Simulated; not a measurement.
# Si2W: what the fields show

```cif
data_structure
_symmetry_space_group_name_H-M 'P 1'
_symmetry_Int_Tables_number 1
_cell_length_a 3.2294
_cell_length_b 3.2297
_cell_length_c 7.8661
_cell_angle_alpha 89.996
_cell_angle_beta 90.001
_cell_angle_gamma 90.001
_cell_volume 82.04
loop_
_atom_site_label
_atom_site_type_symbol
_atom_site_fract_x
_atom_site_fract_y
_atom_site_fract_z
_atom_site_occupancy
Si1 Si 0.00000 0.99997 0.33476 1
Si2 Si 0.50000 0.49997 0.83476 1
Si3 Si 0.00000 0.00000 0.66542 1
Si4 Si 0.50000 0.50000 0.16542 1
W1 W 0.00000 0.00000 0.00009 1
W2 W 0.50000 0.50000 0.50009 1
```

Space group I4/mmm (the run itself found P1); changed on purpose from its base cell (atoms shaken by about 0.05 Å, then relaxed with the cell).

Level of theory: DFT, PBE, PAW with the program's default frozen-core files, scalar-relativistic.

Core electrons are frozen (PAW), and the valence fields are smoothed inside the atomic spheres.

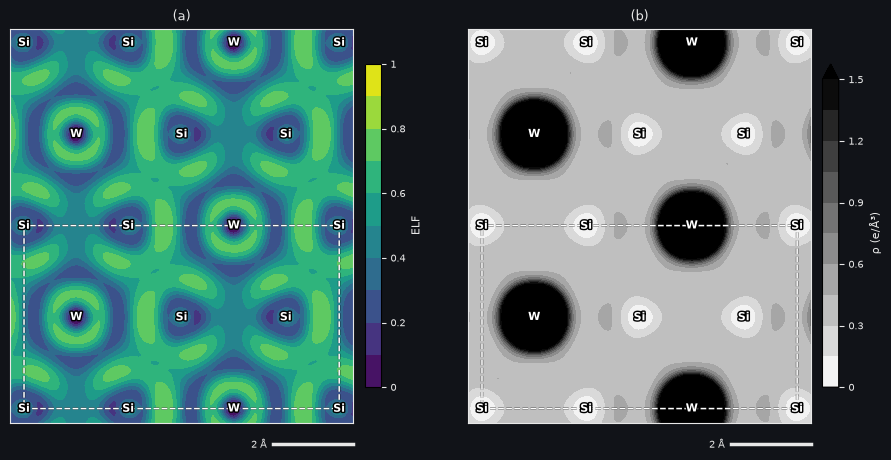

Figure 1. (a) electron localisation function; (b) valence charge density (pseudo) on the (11̄0) plane of the conventional cell.

Interpret the plot.

Answer.
- The plane passes through Si and W nuclei.
- Si–W (2.63 Å): ρ at the midpoint is about 0.42 e/Å³; the ELF peaks at about 0.75 in the valence shell of Si, 0.9 Å from its nucleus, and is about 0.45 at the midpoint.
- Between the atoms the lowest density in this plane is 0.31 e/Å³.
- The features right at W lie inside the PAW spheres, where the map follows smoothed inner orbitals and isn't to be read closely.

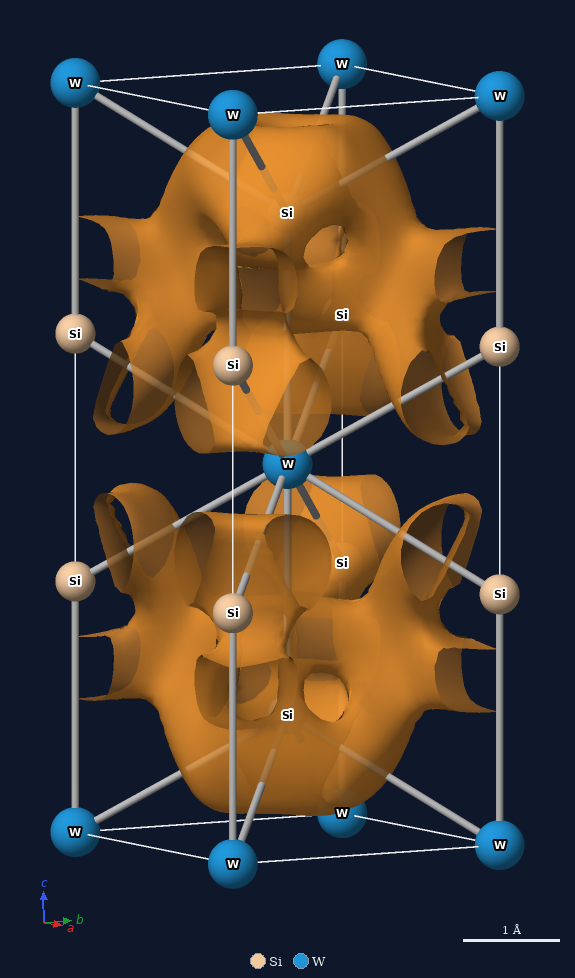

Figure 2. Isosurface of the ELF at 0.55 (orange), seen at an oblique angle. Only the valence region is drawn (cores and ρ < 0.01 e/Å³ removed). Sticks mark near contacts.

Describe the localisation domains.

Answer. The ELF exceeds this value in sheets that run through the cell in two directions, counted in one cell of 6 atoms. Regions shared between cells count once.

Does the calculation give a band gap?

Answer. It is metallic or semimetallic at this level of theory: no gap opens.

Cost: the run behind this (3 atoms in its input) took 1.7 min of wall time on one thread of AMD EPYC 7R43 (Zen 3), with a peak memory of 0.73 GiB. Launch command: `dft run input.yaml --threads 1 --pin off --max-ram 3072MiB --backend cpu --events-out ev --progress --plain --runs-dir out`. The host was shared, and the program was a development build.
